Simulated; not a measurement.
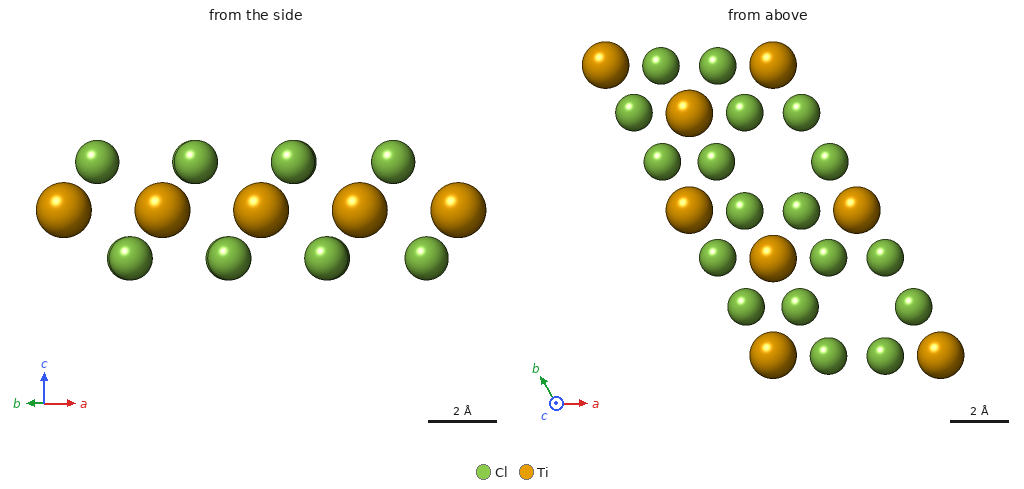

A spheres-only picture of a periodic sheet, seen from the side and from above. The surface normal points up in side views; the vacuum is left out. 1×2 cells are drawn in the plane, with atoms at the edges repeated.

The cell holds 2 Ti, 6 Cl.

With which atoms do the two faces end?

Answer. The top face ends in Cl, the bottom face in Cl. The two faces are alike.

What is the thickness of the slab?

Answer. About 2.9 Å from the lowest to the highest atom.

Write the layer sequence, upper face first.

Answer. Three planes: Cl / Ti / Cl.

Origin of the cell: a structure based on an entry of the Crystallography Open Database, from which, or from its relaxed cell, a slab was cut. The cell was then strained or its atoms displaced on purpose. The atoms were relaxed in a fixed cell with DFT PBE+D3(BJ), scalar-relativistic, plane waves, PAW.

The PBE+D3(BJ) relaxation behind this (8 atoms in its input) took 57 s on 4 threads of Intel Xeon Platinum 8124M (Skylake/Cascade Lake), with a peak memory of 1.9 GiB. The host was shared, and the program was a development build.
